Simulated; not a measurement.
Te₂Mo

```
CELL_PARAMETERS angstrom
3.53081 0.00000 0.00000
-1.76540 3.05777 0.00000
0.00000 0.00000 14.01711
ATOMIC_POSITIONS crystal
Te 0.66667 0.33333 0.37797
Te 0.33333 0.66667 0.87797
Te 0.66667 0.33333 0.12203
Te 0.33333 0.66667 0.62203
Mo 0.66667 0.33333 0.75000
Mo 0.33333 0.66667 0.25000
```

Space group P6₃/mmc.

Computed with an electronic-structure code, Kohn-Sham DFT of a periodic cell, r2SCAN, built-in PAW.

In a PAW calculation such maps are meaningful between the atoms, not at the nuclei.

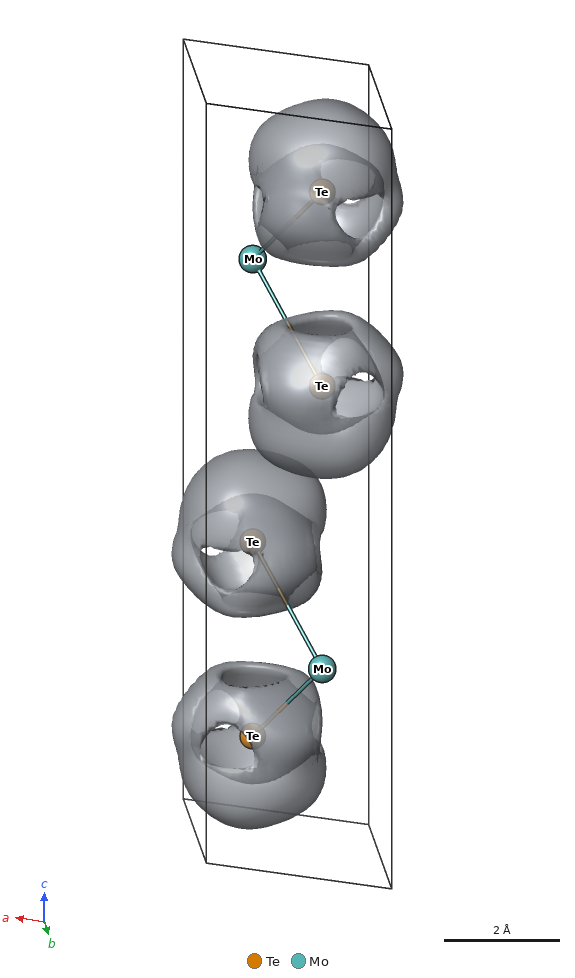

Figure 1. Isosurface of the electron localisation function at 0.55 (grey), seen at an oblique angle. Core shells and regions of very low density are left out. Sticks mark near contacts.

**What do the ELF domains correspond to?**

At this value the surface marks out four regions wrapped around Te (the valence shell of each), counted in one cell of 6 atoms. Any copies at cell faces, edges or corners count once.


Te–Mo (2.72 Å): the ELF is about 0.55 at the midpoint.

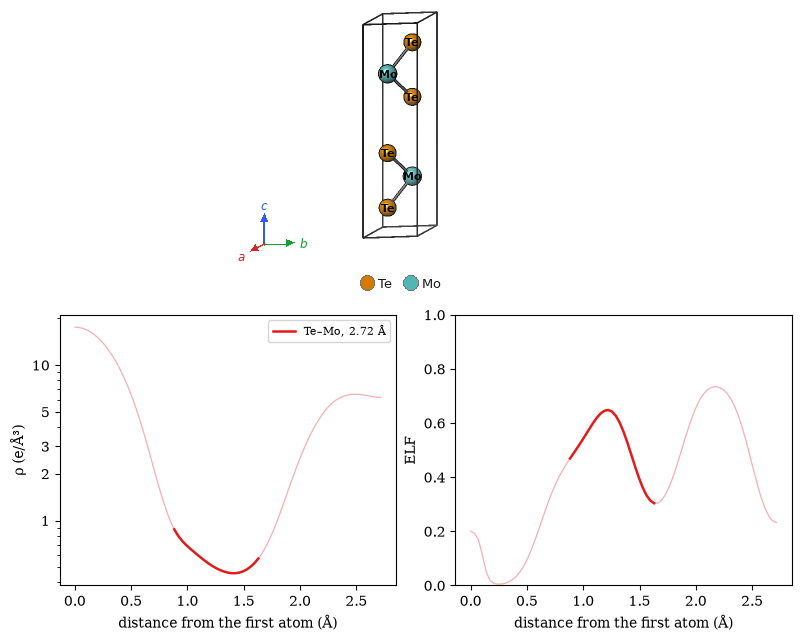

Figure 2. Valence charge density (pseudo) and electron localisation function along straight lines between neighbouring atoms. Thin, pale parts lie inside the atomic spheres. The structure is drawn too.

**What can be read from the curves?**

Te–Mo (2.72 Å): ρ is about 0.46 e/Å³ halfway; the ELF is about 0.55 at the midpoint.

**Does the calculation make it a metal, or give it a gap?**

It is gapped, with a Kohn–Sham gap of 0.90 eV at the computed k-points, an upper bound to the gap of this method.

Time and hardware: the r2SCAN cell relaxation behind this (6 atoms in its input) took 54 s of wall time on 2 threads of Arm Neoverse V1, with a peak memory of 0.86 GiB. Command: `dft run input.yaml --threads 2 --pin off --max-ram 5632MiB --backend cpu --events-out ev --progress --plain --runs-dir out`. The host was shared, and the program was a development build.
